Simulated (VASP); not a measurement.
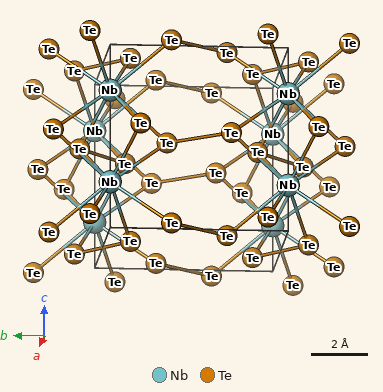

Starting structure of a crystal of NbTe$_{4}$ (set up in P4/mcc). A ball-and-stick model of the cell of the calculation, seen from a free direction.

The run lets cell and atoms move.

The calculation used Kohn-Sham DFT of a periodic cell, LDA, VASP PAW LDA potentials, recommended in VASP 6.6.1.

The input:
```
PREC = Accurate ; ENCUT = 600
EDIFF = 1E-6 ; ISMEAR = 1
SIGMA = 0.1 ; LREAL = False
LASPH = True ; NELM = 80
ALGO = Normal ; ISIF = 3
LWAVE = False ; LCHARG = False
GGA = CA ; IBRION = 2
NSW = 90 ; EDIFFG = -0.01
KPAR = 4
```

Command:
```bash
cat potpaw_LDA.64/Nb_sv/POTCAR potpaw_LDA.64/Te/POTCAR > POTCAR
mpirun -np 4 vasp_std > vasp.out
```

The structure:
```xyz
10
Lattice="6.4990 0.0000 0.0000 0.0000 6.4990 0.0000 0.0000 0.0000 6.8370" Properties=species:S:1:pos:R:3 pbc="T T T"
Nb    0.0000    0.0000    1.7092
Nb    0.0000    0.0000    5.1278
Te    0.9261    2.1551    0.0000
Te    4.3439    0.9261    0.0000
Te    5.5729    4.3439    0.0000
Te    2.1551    5.5729    0.0000
Te    5.5729    2.1551    3.4185
Te    2.1551    0.9261    3.4185
Te    0.9261    4.3439    3.4185
Te    4.3439    5.5729    3.4185
```

Predict the outcome.

Answer. The largest moves relative to the cell, 0.044 Å, are those of Te atoms. Nb stays in place. The volume changes by −3.2 %, with a = b 6.499 → 6.446 Å (−0.8 %), c 6.837 → 6.729 Å (−1.6 %). Among the contacts that change: Te–Te 2.867 → 2.930 Å, Nb–Te 2.902 → 2.851 Å. The space group stays P4/mcc (No. 124). Over 11 geometry steps the energy falls by 0.158 eV per cell of the calculation. Largest force component: 0.52 eV/Å at the start, 0.0062 eV/Å at the end. The pressure goes from −2.42 to −0.01 GPa.

After the run, drawn alike:

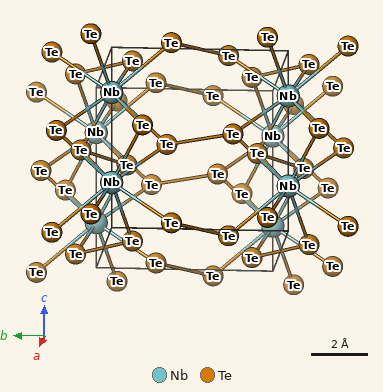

The LDA cell relaxation behind this (10 atoms in its input) took 26 min of wall time on 4 MPI ranks of Intel Xeon Platinum 8259CL (Skylake/Cascade Lake). The host was shared, so the time is rough.
